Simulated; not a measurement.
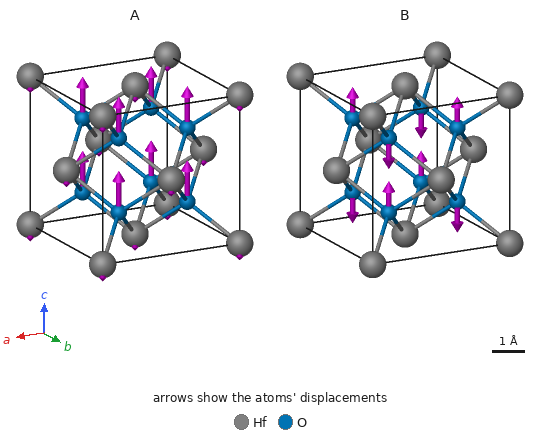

Modes of a crystal of HfO$_{2}$ relaxed at 18 GPa, space group Fm-3m (No. 225), at the zone centre (one member of each degenerate set). Displacements are drawn as purple arrows; their common scale and sign are arbitrary. The picture is a ball-and-stick view of the conventional cell (4 times the calculation's cell), seen from a free direction. Lengths and directions refer to the drawn axes.

The calculation used an electronic-structure code, DFT PBE, scalar-relativistic, plane waves, PAW.

Frequencies are those without the non-analytic (LO–TO) term.

### Give the symmetry species and the selection rules of each.

A is T₁u, infrared-active by symmetry (280 cm⁻¹). B is T₂g, Raman-active by symmetry (619 cm⁻¹). The crystal has a centre of inversion, so no mode is both.

Time and hardware: the PBE phonon run behind this took 23 s on one thread of Intel Xeon Platinum 8488C (Sapphire Rapids), with a peak memory of 0.62 GiB. The host was shared with other jobs. The program was a development build.
